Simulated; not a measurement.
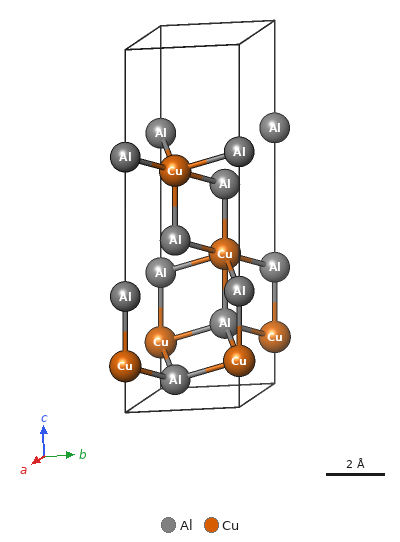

*The input geometry (ball-and-stick view of the cell of the calculation, seen slightly off an axis). An atom can appear more than once, as a periodic image.*

**Single-point calculation, with input and output: Al₂Cu**

The run: single-point calculation of Al₂Cu (P-3m1, 9 atoms in the cell). Method and program: DFT r2SCAN, scalar-relativistic, plane waves, PAW, no spin polarisation.

The structure derives from a Materials Project entry. It belongs to a series of runs on one base structure; here: the crystal opened by +3.00 A across the cut. Figures and captions count atoms from 1; the log counts them from 0 in places.

**Output**
```
Warning: 8 symmetry operations that the atoms keep within the bar at which the run's group was sought (crystal.symmetry.tolerance 1.0e-5, or twice it) were not taken beside the 4 unitary ones that the detection took (of a slab, those that keep its plane). If the more symmetric cell is meant, write the vectors of crystal.lattice to more decimals, or, with the positions in fractional coordinates, give it by lengths and angles (which lays the cell in the standard orientation, to which the deck's other Cartesian keys then refer), with the lengths that are meant to be equal typed equal, the angles likewise, and each angle that the symmetry fixes typed at its exact value (of a frozen-density pass: in the run whose state it reads). The detection then takes those 8 too, where the atoms keep them as a group. The lattice (crystal.lattice as typed, or as saved on a frozen-density pass laid at its state's geometry) misses each of them by more than the tolerance, the farthest off changing a squared length by the fraction 7.7e-5. The run does not impose them: its cell is that one, or, where this deck is also told that its lattice was moved onto its group, that cell laid onto the operations that were taken. If the cell is strained on purpose, what lies past the tolerance is rightly left out.
Engine: dft, x86_64-unknown-linux-gnu
Pseudopotentials: kind: paw
Pseudopotential: Al, paw, valence charge 3, recommended cutoff 500 eV (meta_gga), Al.paw
Pseudopotential: Cu, paw, valence charge 19, recommended cutoff 500 eV (meta_gga), Cu.paw
Functional definition: r2SCAN
  parameter k0 = 0.174
  parameter k1 = 0.065
  parameter a1 = 4.9479
  exchange = r2scan_x(k0 = k0, k1 = k1, a1 = a1)
  correlation = r2scan_c
Crystal: 9 atoms, lattice volume = 184.119 Å³
Basis set: ecut = 500 eV, 4721 PW (Γ), exchange–correlation on 120×120×384 points (64 copies of the dense FFT grid, shifted against one another)
Bands: 47, of which v1, the nominal top of the filled ones, is band 38 counted from 1 (37 counted from 0)
Symmetry: 4 space group operations
Space group: C2/m (ITA 12), of the structure as read, at distance tolerance 5.7e-5 Å
k-points: 231 of 845
Non-local potential: Al, projectors of the file, l = 0: 2, l = 1: 2, l = 2: 1
Non-local potential: Cu, projectors of the file, l = 0: 3, l = 1: 2, l = 2: 3, l = 3: 1
PAW form: soft (Blöchl's): semilocal exchange-correlation on the pseudo side does not see the compensation charge
PAW frozen core: Al, regenerated for the run's functional (the file was generated under x = pbe(κ = 0.804, μ = 0.2195149727645171), c = pbe(β = 0.06672455060314922))
PAW frozen core: Cu, regenerated for the run's functional (the file was generated under x = pbe(κ = 0.804, μ = 0.2195149727645171), c = pbe(β = 0.06672455060314922))
PAW one-centre angular grid: Al, 302 points (default); XC on 160 Gauss nodes
PAW one-centre angular grid: Cu, 590 points (default); XC on 160 Gauss nodes
Initial density: superposition of atomic densities (neutral atoms: chi_scale 0, normalization atom), corrected by the library's trained network
Initial wavefunctions: pseudopotential atomic-orbital guess
Functional: x = r2scan, c = r2scan; τ floored in thin density (d = 2e-4 eV/Å³)
SCF iter   1: F=—  HF=-23135.532085 eV  |F-HF|=—  |Δ(HF+E_count)|=         —  Δρ=2.00e-2  dr2=5.41e-1  dr2_τ=2.91e-2  ethr=1.77e-3  ⟨swp⟩=8.7  Hψ=49179  notcnv=0
preconditioner: auto → LDOS  [metal: Δε(μ)=0.018 eV  Ē_g=7.260 eV  σ=0.150 eV  W_gap=0.07  n_scr=50 (ndim 8)  ℏωp=19.5 eV  f_vac=0.139  D(μ)=4.63/eV (n_scr^D=38)  β→1.0]
SCF iter   2: F=—  HF=-23136.131229 eV  |F-HF|=—  |Δ(HF+E_count)|=   5.99e-1  Δρ=5.64e-2  dr2=3.57e0  dr2_τ=1.50e-2  ethr=7.21e-4  ⟨swp⟩=2.1  Hψ=22975  notcnv=0  defer=621  recentre
SCF iter   3: F=—  HF=-23135.555202 eV  |F-HF|=—  |Δ(HF+E_count)|=   5.76e-1  Δρ=9.15e-3  dr2=1.26e-1  dr2_τ=6.13e-4  ethr=7.21e-4  ⟨swp⟩=2.0  Hψ=22980  notcnv=0  defer=582
SCF iter   4: F=—  HF=-23135.536089 eV  |F-HF|=—  |Δ(HF+E_count)|=   1.91e-2  Δρ=3.64e-3  dr2=1.77e-2  dr2_τ=8.67e-5  ethr=1.68e-4  ⟨swp⟩=2.0  Hψ=18231  notcnv=0  defer=582
SCF iter   5: F=—  HF=-23135.533430 eV  |F-HF|=—  |Δ(HF+E_count)|=   2.66e-3  Δρ=1.05e-3  dr2=1.44e-3  dr2_τ=1.97e-5  ethr=2.37e-5  ⟨swp⟩=2.0  Hψ=14335  notcnv=0  defer=582
SCF iter   6: F=—  HF=-23135.533870 eV  |F-HF|=—  |Δ(HF+E_count)|=   4.39e-4  Δρ=4.30e-4  dr2=3.12e-4  dr2_τ=1.93e-6  ethr=1.92e-6  ⟨swp⟩=2.0  Hψ=14964  notcnv=0  defer=582
SCF iter   7: F=—  HF=-23135.534046 eV  |F-HF|=—  |Δ(HF+E_count)|=   1.76e-4  Δρ=1.51e-4  dr2=4.40e-5  dr2_τ=1.91e-7  ethr=4.17e-7  ⟨swp⟩=2.0  Hψ=15931  notcnv=0  defer=582
SCF iter   8: F=—  HF=-23135.534158 eV  |F-HF|=—  |Δ(HF+E_count)|=   1.13e-4  Δρ=3.75e-5  dr2=1.95e-6  dr2_τ=1.36e-8  ethr=5.86e-8  ⟨swp⟩=2.0  Hψ=15363  notcnv=0  defer=582
SCF iter   9: F=—  HF=-23135.534159 eV  |F-HF|=—  |Δ(HF+E_count)|=   6.41e-7  Δρ=1.93e-5  dr2=4.57e-7  dr2_τ=1.60e-9  ethr=2.60e-9  ⟨swp⟩=2.0  Hψ=16125  notcnv=0  defer=582
SCF iter  10: F=-23135.534159 eV  HF=-23135.534159 eV  |F-HF|=1.07e-8  |Δ(HF+E_count)|=   4.84e-9  Δρ=4.37e-6  dr2=4.13e-8  dr2_τ=1.52e-10  ethr=1.33e-10  ⟨swp⟩=15.6  Hψ=82645  notcnv=0
SCF 1 converged in 10 iterations: F = -23135.534159 eV  dr2 = 4.13e-8
  greatest PAW one-centre occupation: 1.000 electrons in one spin orbital (limit 2), on the Cu atom at site 7 (counted from 0), in its partial waves of l = 0
```

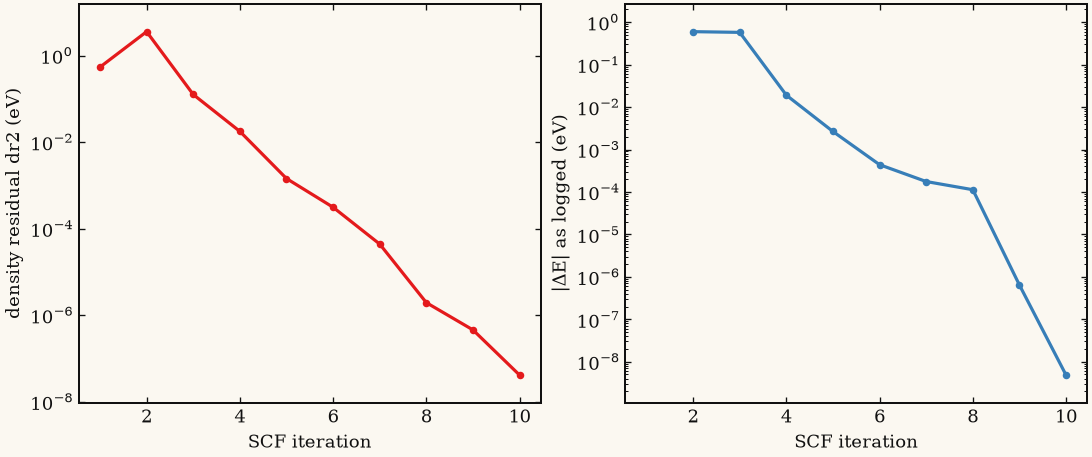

*Convergence of the self-consistent field: density residual dr2 and size of the energy change against the SCF iteration.*

The residual comes down, with one marked jump up, by a factor of about 7, at step 2.

```
SCF converged after 10 iterations
Free energy (F): -23135.534159 eV
Harris-Foulkes:  -23135.534159 eV  (|F-HF|=1.07e-8)
Internal energy: -23135.481636 eV  (E = F + TS)
E sigma→0 (E₀):  -23135.507897 eV
Entropy (-TS):   -0.052523 eV (-5.836 meV/atom)
Fermi energy:    6.148947 eV
--- Per-component energies (eV) ---
  E_band       = -1768.987766
  E_kinetic    = 1032.207345
  E_local      = -22839.508774  (includes V_loc(G=0)·N_el)
  E_nonlocal   = 1218.433097
  E_hartree    = 10400.199014
  E_xc         = -471.016465
  E_vxc        = -562.514730  (∫ρ·V_xc dr)
  E_paw        = -7851.408136  (= ΣΔE_a)
  E_vpaw       = -1454.291087  (= ΣTr[D̂ρ^β])
  E_aug_tail   = 0.000434  (compensation charges beyond the density's cutoff)
  E_vtau       = 36.285022  (kinetic-family band-sum trace: ∫τ·v_τ [+ j·A + Jᵃ·Aᵃ] dr)
  E_ewald      = -4623.124178
  E_core_change = -1.263972  (= ΣΔE_core)
  E_smearing   = -0.052523  (= −TS)
  E_closure    = -0.000000  (closes the sum)
  Σ components = -23135.534159   (vs F -23135.534159, Δ=0.00e0)
--- Forces (eV/Å), atoms counted from 1 ---
  atom   1  Al    -0.00000000    -0.32506117    -0.22966427
  atom   2  Al     0.00000000    -0.23108705    -0.16340242
  atom   3  Al     0.00000000     0.11764234     0.08322105
  atom   4  Al    -0.00000000     0.23108705     0.16340242
  atom   5  Al     0.00000000     0.32506117     0.22966427
  atom   6  Al    -0.00000000    -0.11764234    -0.08322105
  atom   7  Cu    -0.00000000     0.21698866     0.15345037
  atom   8  Cu     0.00000000    -0.21698866    -0.15345037
  atom   9  Cu    -0.00000000     0.00000000     0.00000000
  max |Σ_I F_I| component: 1.11e-16 eV/Å
--- Stress (GPa, compression-positive) ---
       -1.371855      -0.000000       0.000000
       -0.000000      -1.515691      -0.101925
        0.000000      -0.101925      -1.441059
  P = ⅓ Tr σ = -1.4429 GPa (-14.429 kbar)
--- Band table (eV; the first three rows and the last of 231) ---
  k-point 0: bands = ["-111.5411", "-111.2263", "-111.2263", "-67.3341", "-67.3341", "-67.3273", "-67.0437", "-67.0437", "-67.0437", "-67.0437", "-66.9745", "-66.9745", "-4.2713", "-3.2841", "-2.0758", "0.4317", "1.3015", "1.5701", "1.5701", "1.8287", "1.8287", "1.8574", "1.8574", "2.1043", "2.1044", "2.3389", "2.4302", "2.4303", "2.4526", "2.4526", "2.5581", "3.3566", "6.2121", "7.1637", "7.1641", "7.7113", "8.0208", "8.0211", "8.9666", "8.9669", "9.5916", "9.5917", "10.1257", "10.1259", "10.3268", "10.3270", "10.3866"]
  k-point 1: bands = ["-111.5411", "-111.2263", "-111.2263", "-67.3341", "-67.3341", "-67.3273", "-67.0437", "-67.0437", "-67.0437", "-67.0437", "-66.9745", "-66.9745", "-4.2705", "-3.2881", "-2.0677", "0.4114", "1.3099", "1.5701", "1.5702", "1.8287", "1.8287", "1.8574", "1.8574", "2.1043", "2.1044", "2.3484", "2.4302", "2.4302", "2.4526", "2.4526", "2.5132", "3.4726", "5.9117", "7.1634", "7.1638", "8.0228", "8.0231", "8.1196", "8.9611", "8.9614", "9.5913", "9.5914", "10.1320", "10.1321", "10.3003", "10.3306", "10.3307"]
  k-point 2: bands = ["-111.5411", "-111.2263", "-111.2263", "-67.3341", "-67.3341", "-67.3273", "-67.0437", "-67.0437", "-67.0437", "-67.0437", "-66.9745", "-66.9745", "-4.2693", "-3.2944", "-2.0546", "0.3795", "1.3225", "1.5702", "1.5702", "1.8288", "1.8288", "1.8573", "1.8573", "2.1043", "2.1044", "2.3786", "2.4301", "2.4302", "2.4379", "2.4527", "2.4527", "3.6734", "5.5197", "7.1628", "7.1632", "8.0261", "8.0263", "8.8320", "8.9522", "8.9525", "9.5906", "9.5907", "9.9689", "10.1422", "10.1423", "10.3367", "10.3368"]
  k-point 230: bands = ["-111.5411", "-111.2263", "-111.2263", "-67.3342", "-67.3342", "-67.3273", "-67.0438", "-67.0438", "-67.0437", "-67.0437", "-66.9745", "-66.9745", "-1.7366", "-0.9818", "-0.4468", "0.1281", "0.4286", "0.9280", "1.3340", "1.7372", "1.7743", "1.9174", "2.1155", "2.1366", "2.1757", "2.2643", "2.2946", "2.4112", "2.4384", "2.4578", "2.4744", "2.4935", "2.6339", "4.0645", "4.5095", "4.9803", "5.4857", "5.5987", "6.4618", "7.2113", "7.6432", "8.1947", "8.8885", "9.2098", "9.7058", "10.2812", "11.0972"]
```

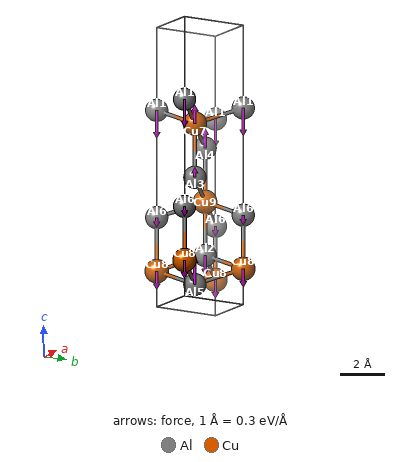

*Forces on the atoms as pink arrows (ball-and-stick view of the cell of the calculation, seen at an oblique angle; atoms are numbered from 1 in the order of the input).*

The largest act on Al1, Al5 (0.40 eV/Å); Al2, Al4 (0.28 eV/Å); Cu7, Cu8 (0.27 eV/Å); Al3, Al6 (0.14 eV/Å). The geometry is not a stationary point of this energy.

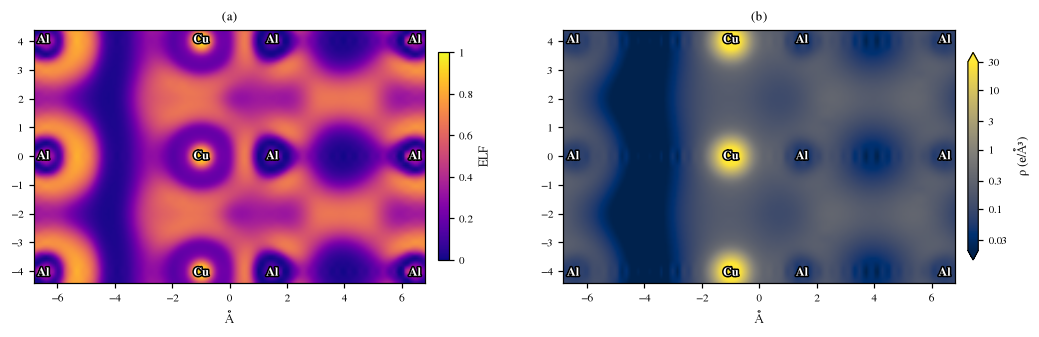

*(a) electron localisation function; (b) valence charge density (pseudo) on the (11̄0) plane of the conventional cell.*

Atoms in the plane: Al and Cu. Al–Cu (2.48 Å): ρ is about 0.32 e/Å³ halfway; the ELF peaks at about 0.65 between the atoms. The density dies away to nearly zero in the voids. The strong features right at Cu lie inside the PAW spheres (semicore, d or f shells) and say nothing about bonding. The plotted fields are those of the smooth pseudo-waves, so they aren't physical inside the PAW spheres.

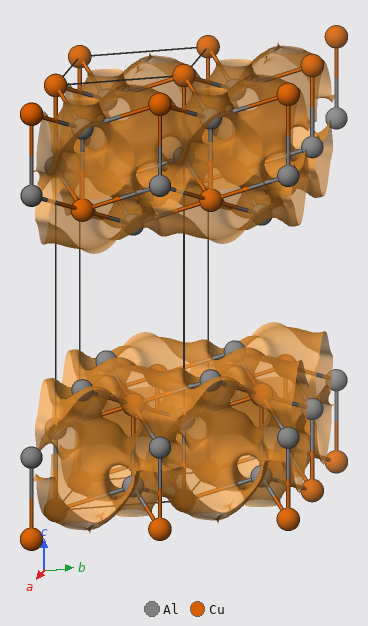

*Isosurface of the valence charge density (pseudo) at 0.2 e/Å³ (orange), seen slightly off an axis. Sticks mark near contacts. The outline is the cell set on symmetry axes.*

At this value the density is joined into sheets; it holds about 85 % of the electrons treated as valence (semicore included). On the grid the lowest density along these lines, outside the cores, is 0.26 e/Å³ (Al–Cu, 2.48 Å).

The run was set up as follows.

**The input**
```yaml
crystal:
  lattice:
    - [-2.0273575171, 2.0273575171, -2.8669875149]
    - [-2.0273575171, -2.0273575171, 2.8669875149]
    - [0.0, 10.5588830782, 7.4660777844]
  atoms:
    - { symbol: Al, position: [1.27556e-05, -1.27556e-05, 0.7040003471] }
    - { symbol: Al, position: [0.333336812, 0.666663188, 0.1919907854] }
    - { symbol: Al, position: [0.6666747838, 0.3333252162, 0.4479955662] }
    - { symbol: Al, position: [0.3333437697, 0.6666562303, 0.5759979567] }
    - { symbol: Al, position: [0.6666678261, 0.3333321739, 0.063988395] }
    - { symbol: Al, position: [5.7979e-06, -5.7979e-06, 0.3199931758] }
    - { symbol: Cu, position: [0.6666782627, 0.3333217373, 0.6399991519] }
    - { symbol: Cu, position: [2.319e-06, -2.319e-06, 0.1279895902] }
    - { symbol: Cu, position: [0.3333402908, 0.6666597092, 0.383994371] }
basis:
  ecutwfc: 500
kpoints:
  mp_grid: { grid: [13, 13, 5] }
hamiltonian:
  xc: r2scan
scf:
  occupations: { method: gaussian, width: 0.15 }
output:
  forces: true
  stress: true
  eigenvalues: true
  write_density: true
  write_potential: true
  elf: true
  volumetric_format: npy
```

Launch command:
```bash
dft run input.yaml --threads 2 --pin off --max-ram 5120MiB --backend cpu --events-out ev --progress --plain --runs-dir out
```

**Key numbers**

```tsv
quantity	value
outcome	converged
space group (tolerance 0.01 Å)	P-3m1 (164)
electrons treated	75
free energy	−23135.5342 eV
Fermi energy	6.149 eV
gap on the k-point mesh	none (metallic)
pressure	−1.44 GPa
largest force (length of the vector)	0.398 eV/Å
hardware	2 threads of Oxide Virtual Turin-like (Zen 5), 32 GiB of memory available, shared host
wall time	72 s (CPU time 2.4 min)
peak memory	2 GiB
```

The program warns: near-symmetries of the structure were not used.
